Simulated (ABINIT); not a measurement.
**Si: geometry relaxation (part 3 of 3)**

Si (I4₁/amd, 2 atoms in the cell); Kohn-Sham DFT of a periodic cell, r2SCAN, JTH PAW PBE v2.0, no spin polarisation (ABINIT 10.8.3); cutoff 489.81 eV, 9×9×9 k-mesh, fermi-dirac of 0.05 eV. The structure derives from a Materials Project entry.

Geometry of the input (Å; fractional positions):
```
-2.3714  2.3714  1.3293
2.3714  -2.3714  1.3293
2.3714  2.3714  -1.3293
Si 0.5000  0.5000  0.0000
Si 0.2500  0.7500  0.5000
```

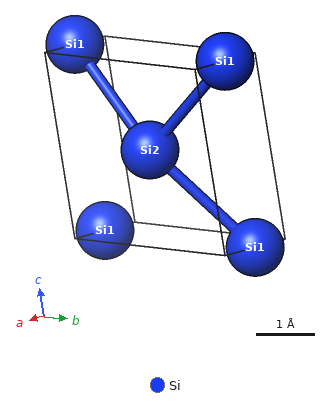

The geometry at step 2 of the log (ball-and-stick view of the reduced cell, seen slightly off an axis; atoms are numbered from 1 in the order of the input).

### The program's output, continued
```
 cartesian forces (eV/Angstrom) at end:
    1      0.00000000000000     0.00000000000000     0.00000000000000
    2     -0.00000000000000    -0.00000000000000    -0.00000000000000
 frms,max,avg= 6.1663049E-26 9.8550428E-26   0.000E+00  0.000E+00  0.000E+00 e/A
 length scales=  6.864300193365  6.864300193365  6.864300193365 bohr
              =  3.632431228662  3.632431228662  3.632431228662 angstroms
 Fermi (or HOMO) energy (eV) =   8.47677   Average Vxc (eV)= -11.71236
 Eigenvalues (   eV  ) for nkpt=  75  k points:
 kpt#   1, nband=  8, wtk=  0.00137, kpt=  0.0000  0.0000  0.0000 (reduced coord)
  -6.03155    5.82190    5.82190    6.68040   10.44498   16.39243   17.95228   17.97907
 prteigrs : prtvol=0 or 1, do not print more k-points.

--- !EnergyTerms
iteration_state     : {dtset: 1, itime: 5, icycle: 1, }
comment             : Components of total free energy in Hartree
kinetic             :  3.04654176806016E+00
hartree             :  9.30775999443794E-02
xc                  : -4.58481488440000E+00
Ewald energy        : -9.75491345722110E+00
psp_core            :  3.67602428107159E-01
local_psp           : -5.32235638446314E-01
PAW spherical_terms :  7.06898444154426E+00
internal            : -4.29575774241145E+00
'-kT*entropy'       : -1.61835443779414E-04
total_energy        : -4.29591957785523E+00
total_energy_eV     : -1.16897926914690E+02
...

--- !EnergyTermsDC
iteration_state     : {dtset: 1, itime: 5, icycle: 1, }
comment             : '"Double-counting" decomposition of free energy'
band_energy         :  7.99137404630786E-01
Ewald energy        : -9.75491345722110E+00
psp_core            :  3.67602428107159E-01
xc_dc               : -1.07206760756398E+00
PAW spherical_terms :  5.36444104023684E+00
internal            : -4.29580019181030E+00
'-kT*entropy'       : -1.61835443779414E-04
total_energy_dc     : -4.29596202725408E+00
total_energy_dc_eV  : -1.16899082021678E+02
...

--- !EnergyTermsWithPAWCore
iteration_state     : {dtset: 1, itime: 5, icycle: 1, }
comment             : 'Components of total free energy, including PAW core contributions'
Total energy        : -5.80279573359845E+02
Total energy DC     : -5.80279615809244E+02
Total energy (eV)   : -1.57902116013478E+04
Total energy DC (eV): -1.57902127564548E+04
...

 Cartesian components of stress tensor (hartree/bohr^3)
  sigma(1 1)=  3.14673830E-06  sigma(3 2)=  0.00000000E+00
  sigma(2 2)=  3.14673830E-06  sigma(3 1)=  0.00000000E+00
  sigma(3 3)= -2.18502715E-06  sigma(2 1)=  0.00000000E+00

-Cartesian components of stress tensor (GPa)         [Pressure= -4.0292E-02 GPa]
- sigma(1 1)=  9.25802372E-02  sigma(3 2)=  0.00000000E+00
- sigma(2 2)=  9.25802372E-02  sigma(3 1)=  0.00000000E+00
- sigma(3 3)= -6.42857182E-02  sigma(2 1)=  0.00000000E+00

== END DATASET(S) ==============================================================
================================================================================

 -outvars: echo values of variables after computation  --------
            acell      6.8643001934E+00  6.8643001934E+00  6.8643001934E+00 Bohr
           etotal     -4.2959620273E+00
            fcart      7.1607039992E-28  3.5803519996E-28  1.9165006998E-27
                      -7.1607039992E-28 -3.5803519996E-28 -1.9165006998E-27
            rprim     -6.5736774649E-01  6.5736774649E-01  3.6842270798E-01
                       6.5736774649E-01 -6.5736774649E-01  3.6842270798E-01
                       6.5736774649E-01  6.5736774649E-01 -3.6842270798E-01
           strten      3.1467383024E-06  3.1467383024E-06 -2.1850271485E-06
                       0.0000000000E+00  0.0000000000E+00  0.0000000000E+00
           xangst      2.8464246679E-16 -2.4556521787E-16  1.3382701498E+00
                       2.3878431311E+00 -1.3255192116E-16  6.6913507491E-01
             xred      5.0000000000E-01  5.0000000000E-01  8.1825410596E-18
                       2.5000000000E-01  7.5000000000E-01  5.0000000000E-01
 Calculation completed.
```

### Trajectory as extended XYZ (Å, eV, eV/Å), 5 frames, from step=0 to step=4
```
2
Lattice="-2.3714 2.3714 1.3293 2.3714 -2.3714 1.3293 2.3714 2.3714 -1.3293" Properties=species:S:1:pos:R:3:forces:R:3 step=0 energy=-116.89422
Si    0.0000    0.0000    1.3293    0.0000   0.0000   0.0000
Si    2.3714    0.0000    0.6646    0.0000   0.0000   0.0000
2
Lattice="-2.3777 2.3777 1.3321 2.3777 -2.3777 1.3321 2.3777 2.3777 -1.3321" Properties=species:S:1:pos:R:3:forces:R:3 step=1 energy=-116.89708
Si    0.0000    0.0000    1.3321    0.0000   0.0000   0.0000
Si    2.3777    0.0000    0.6661    0.0000   0.0000   0.0000
2
Lattice="-2.3877 2.3877 1.3369 2.3877 -2.3877 1.3369 2.3877 2.3877 -1.3369" Properties=species:S:1:pos:R:3:forces:R:3 step=2 energy=-116.89906
Si    0.0000    0.0000    1.3369    0.0000   0.0000   0.0000
Si    2.3877    0.0000    0.6685    0.0000   0.0000   0.0000
2
Lattice="-2.3880 2.3880 1.3374 2.3880 -2.3880 1.3374 2.3880 2.3880 -1.3374" Properties=species:S:1:pos:R:3:forces:R:3 step=3 energy=-116.89907
Si    0.0000    0.0000    1.3374    0.0000   0.0000   0.0000
Si    2.3880    0.0000    0.6687    0.0000   0.0000   0.0000
2
Lattice="-2.3878 2.3878 1.3383 2.3878 -2.3878 1.3383 2.3878 2.3878 -1.3383" Properties=species:S:1:pos:R:3:forces:R:3 step=4 energy=-116.89908
Si    0.0000    0.0000    1.3383    0.0000   0.0000   0.0000
Si    2.3878    0.0000    0.6691    0.0000   0.0000   0.0000
```

### Results in brief

| quantity | value |
| --- | --- |
| outcome | converged |
| space group (tolerance 0.01 Å) | I4₁/amd (141) |
| electrons treated | 8 |
| free energy | −116.8991 eV |
| Fermi energy | 8.477 eV |
| gap on the k-point mesh | none (metallic) |
| pressure | −0.04 GPa |
| final volume | 30.52 Å³ |
| largest force (length of the vector) at the end | under 0.001 eV/Å |
| final cell | a = 3.632 Å, b = 3.632 Å, c = 3.632 Å, α = 97.80°, β = 97.80°, γ = 136.76° |
| hardware | 1 thread of AMD EPYC (Zen 3), 32 GiB of memory available, shared host |
| wall time | 3.7 min |
| peak memory | 0.12 GiB |
